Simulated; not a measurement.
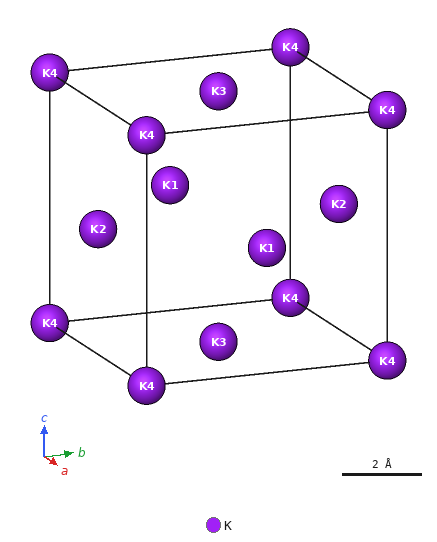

The structure (ball-and-stick view of the cell of the calculation, seen slightly off an axis; atoms are numbered from 1 in the order of the input).

# Single-point calculation of K

System: K (Fm-3m, 4 atoms in the cell).
Method: DFT, PBEsol, plane waves, PAW, no spin polarisation.

The structure derives from a Materials Project entry. Figures and captions count atoms from 1; the log counts them from 0 in places.

Log:
```
Engine: dft, x86_64-unknown-linux-gnu
Pseudopotentials: kind: paw
Pseudopotential: K, paw, valence charge 9, recommended cutoff 420 eV (normal), K.paw
Functional definition: PBEsol
  exchange = pbesol_x
  correlation = pbesol_c
Crystal: 4 atoms, lattice volume = 284.795 Å³
Basis set: ecut = 420 eV, 5497 PW (Γ), exchange–correlation on 90×90×90 points (8 copies of the dense FFT grid, shifted against one another)
Bands: 22, of which v1, the nominal top of the filled ones, is band 18 counted from 1 (17 counted from 0)
Symmetry: 192 space group operations
Space group: Fm-3m (ITA 225), of the structure as read, at distance tolerance 6.6e-5 Å
k-points: 35 of 512
Non-local potential: K, projectors of the file, l = 0: 3, l = 1: 2, l = 2: 2
PAW form: soft (Blöchl's): semilocal exchange-correlation on the pseudo side does not see the compensation charge
PAW frozen core: K, regenerated for the run's functional, and the local potential with it (the file was generated under x = pbe(κ = 0.804, μ = 0.2195149727645171), c = pbe(β = 0.06672455060314922))
PAW one-centre angular grid: K, 110 points (default); XC on 64 Gauss nodes
Initial density: superposition of atomic densities (neutral atoms: chi_scale 0, normalization atom), corrected by the library's trained network
Initial wavefunctions: pseudopotential atomic-orbital guess
Functional: x = pbesol(κ = 0.804, μ = 0.12345679012345678), c = pbesol(β = 0.046)
SCF iter   1: F=—  HF=-6064.119966 eV  |F-HF|=—  |Δ(HF+E_count)|=         —  Δρ=1.09e-3  dr2=1.26e-3  ethr=1.77e-3  ⟨swp⟩=6.5  Hψ=3998  notcnv=0
SCF iter   2: F=—  HF=-6064.119578 eV  |F-HF|=—  |Δ(HF+E_count)|=   3.88e-4  Δρ=5.16e-4  dr2=2.17e-4  ethr=3.49e-6  ⟨swp⟩=2.3  Hψ=1676  notcnv=0
SCF iter   3: F=—  HF=-6064.119633 eV  |F-HF|=—  |Δ(HF+E_count)|=   5.49e-5  Δρ=7.20e-5  dr2=6.28e-6  ethr=6.03e-7  ⟨swp⟩=2.9  Hψ=1266  notcnv=0
SCF iter   4: F=—  HF=-6064.119584 eV  |F-HF|=—  |Δ(HF+E_count)|=   4.85e-5  Δρ=7.27e-6  dr2=3.46e-7  ethr=1.75e-8  ⟨swp⟩=2.0  Hψ=884  notcnv=0
iter 5 did not close the SCF: its close was put off for the readings that it lacked (scf_convergence_deferred on its scf_iter line)
SCF iter   5: F=-6064.119584 eV  HF=-6064.119584 eV  |F-HF|=5.07e-9  |Δ(HF+E_count)|=   4.60e-8  Δρ=1.24e-6  dr2=3.99e-9  ethr=9.62e-10  ⟨swp⟩=2.0  Hψ=1262  notcnv=0
SCF iter   6: F=-6064.119584 eV  HF=-6064.119584 eV  |F-HF|=1.24e-10  |Δ(HF+E_count)|=   5.23e-9  Δρ=1.72e-7  dr2=1.33e-10  ethr=1.11e-11  ⟨swp⟩=1.8  Hψ=2588  notcnv=0
SCF 1 converged in 6 iterations: F = -6064.119584 eV  dr2 = 1.33e-10
  greatest PAW one-centre occupation: 0.987 electrons in one spin orbital (limit 2), on the K atom at site 3 (counted from 0), in its partial waves of l = 0
```

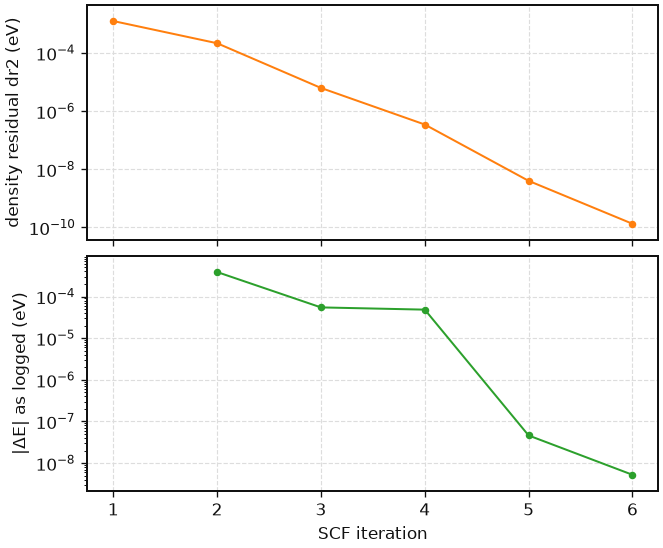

Convergence of the self-consistent field: density residual dr2 and size of the energy change against the SCF iteration. The residual falls at every step.

```
SCF converged after 6 iterations
Free energy (F): -6064.119584 eV
Harris-Foulkes:  -6064.119584 eV  (|F-HF|=1.24e-10)
Internal energy: -6064.105209 eV  (E = F + TS)
E sigma→0 (E₀):  -6064.112397 eV
Entropy (-TS):   -0.014375 eV (-3.594 meV/atom)
Fermi energy:    1.858608 eV
--- Per-component energies (eV) ---
  E_band       = -564.905372
  E_kinetic    = 1007.820091
  E_local      = -2990.104374  (includes V_loc(G=0)·N_el)
  E_nonlocal   = 55.316832
  E_hartree    = 1063.248579
  E_xc         = -527.949104
  E_vxc        = -646.757034  (∫ρ·V_xc dr)
  E_paw        = -3047.261135  (= ΣΔE_a)
  E_vpaw       = -117.678181  (= ΣTr[D̂ρ^β])
  E_aug_tail   = -0.000013  (compensation charges beyond the density's cutoff)
  E_ewald      = -1625.607626
  E_core_change = 0.431541  (= ΣΔE_core)
  E_smearing   = -0.014375  (= −TS)
  E_closure    = 0.000000  (closes the sum)
  Σ components = -6064.119584   (vs F -6064.119584, Δ=0.00e0)
--- Forces (eV/Å), atoms counted from 1 ---
  atom   1  K     -0.00000000    -0.00000000    -0.00000000
  atom   2  K     -0.00000000     0.00000000     0.00000000
  atom   3  K     -0.00000000     0.00000000     0.00000000
  atom   4  K     -0.00000000    -0.00000000    -0.00000000
  max |Σ_I F_I| component: 3.31e-29 eV/Å
--- Stress (GPa, compression-positive) ---
       -0.006715      -0.000000       0.000000
        0.000000      -0.006715       0.000000
        0.000000       0.000000      -0.006715
  P = ⅓ Tr σ = -0.0067 GPa (-0.067 kbar)
--- Band table (eV; the first three rows and the last of 35) ---
  k-point 0: bands = ["-30.1235", "-30.1176", "-30.1176", "-30.1176", "-13.7062", "-13.7062", "-13.7062", "-13.6625", "-13.6625", "-13.6625", "-13.6625", "-13.6625", "-13.6625", "-13.6348", "-13.6348", "-13.6348", "-0.3607", "2.7458", "2.7458", "2.7458", "3.2542", "3.2542"]
  k-point 1: bands = ["-30.1233", "-30.1179", "-30.1176", "-30.1176", "-13.7046", "-13.7046", "-13.7036", "-13.6642", "-13.6642", "-13.6626", "-13.6626", "-13.6615", "-13.6615", "-13.6377", "-13.6359", "-13.6359", "-0.2977", "2.2993", "2.8016", "2.8016", "3.2754", "3.2754"]
  k-point 2: bands = ["-30.1227", "-30.1185", "-30.1176", "-30.1176", "-13.6998", "-13.6998", "-13.6962", "-13.6690", "-13.6690", "-13.6629", "-13.6629", "-13.6585", "-13.6585", "-13.6458", "-13.6389", "-13.6389", "-0.1107", "1.6886", "2.9570", "2.9570", "3.3392", "3.3392"]
  k-point 34: bands = ["-30.1191", "-30.1191", "-30.1191", "-30.1191", "-13.7107", "-13.7107", "-13.7107", "-13.7107", "-13.6453", "-13.6453", "-13.6453", "-13.6453", "-13.6453", "-13.6453", "-13.6453", "-13.6453", "2.1665", "2.1665", "2.1665", "2.1665", "2.4046", "2.4046"]
```

This output came from the following input.

Input file:
```yaml
crystal:
  lattice:
    - [6.5792647332, 0.0, 0.0]
    - [0.0, -6.5792647332, 0.0]
    - [0.0, 0.0, -6.5792647332]
  atoms:
    - { symbol: K, position: [0.0, 0.5, 0.5] }
    - { symbol: K, position: [0.5, 0.0, 0.5] }
    - { symbol: K, position: [0.5, 0.5, 0.0] }
    - { symbol: K, position: [0.0, 0.0, 0.0] }
basis:
  ecutwfc: 420
kpoints:
  mp_grid: { grid: [8, 8, 8] }
hamiltonian:
  xc: pbesol
scf:
  occupations: { method: gaussian, width: 0.1 }
  mixing: { preconditioner: kerker_dos }
output:
  forces: true
  eigenvalues: true
  stress: true
```

Launch command:
```bash
dft run input.yaml --threads 1 --pin off --max-ram 2560MiB --backend cpu --events-out ev --progress --plain --runs-dir out
```

Results in brief:

- outcome: converged
- space group (tolerance 0.01 Å): Fm-3m (225)
- electrons treated: 36
- free energy: −6064.1196 eV
- Fermi energy: 1.859 eV
- gap on the k-point mesh: none (metallic)
- pressure: −0.01 GPa
- largest force (length of the vector): under 0.001 eV/Å
- hardware: 1 thread of Intel Xeon (Granite Rapids), 160 GiB of memory available, shared host
- wall time: 4.8 s
- peak memory: 0.54 GiB

Notes:

Settings noted for this run: scf.mixing.preconditioner set to kerker_dos.
